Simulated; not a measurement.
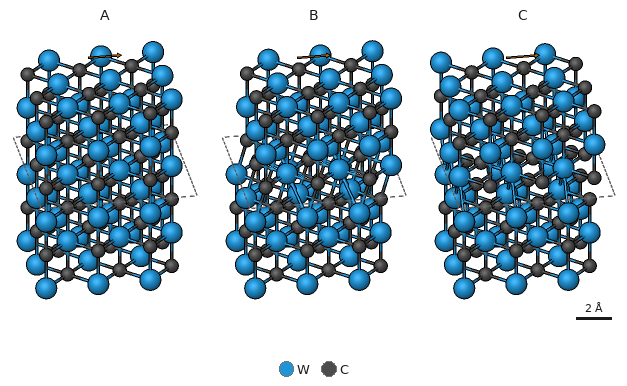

Energy scan for solid WC (Fm-3m), in which the crystal above a cut along the (0 0 1) plane of the conventional cell (between a plane of C/W below and one of C/W above, 2.17 Å apart) is slid rigidly by fractions of an in-plane lattice vector 3.07 Å long (a generalised stacking fault). One cut stands in each cell, which starts 8.7 Å high; nothing is relaxed, and the dashed outline marks the cut, the arrow on top the direction of slip. Style: ball-and-stick. Shown: the layers on both sides of the cut, obliquely from above.

Computed with DFT PBEsol, scalar-relativistic, plane waves, PAW. Set-up: plane-wave cutoff 420 eV; k-point mesh 19 × 19 × 7; occupations gaussian; smearing width 0.15 eV; no spin polarisation. Energies (free energies at the smearing named) are counted from the relaxed crystal.

> Rank the frames from lowest to highest energy.

Lowest first: A (the slip 0.00, 0 mJ/m²), B (the slip 0.20, 514 mJ/m²), C (the slip 0.50, 2221 mJ/m²). Over the whole scan: the curve starts and ends at zero, since a full lattice vector restores the crystal. Its highest computed point is 2221 mJ/m² at slip 0.50, which the unstable stacking-fault energy of this rigid path equals or slightly exceeds. No local minimum shows among the points, so there is no metastable fault on this line. The path is symmetric about half-way. Relaxation across the fault would lower the values.

Time and hardware: 6 of the runs behind this (PBEsol single point; inputs of 8 atoms) took 27 to 87 s of wall time each (median 59 s), on 2 threads of Arm Neoverse V2. Launch command: `dft run input.yaml --threads 2 --pin off --max-ram 5120MiB --backend cpu --events-out ev --progress --plain --runs-dir out`. The hosts were shared, so the times are rough. The program was a development build.
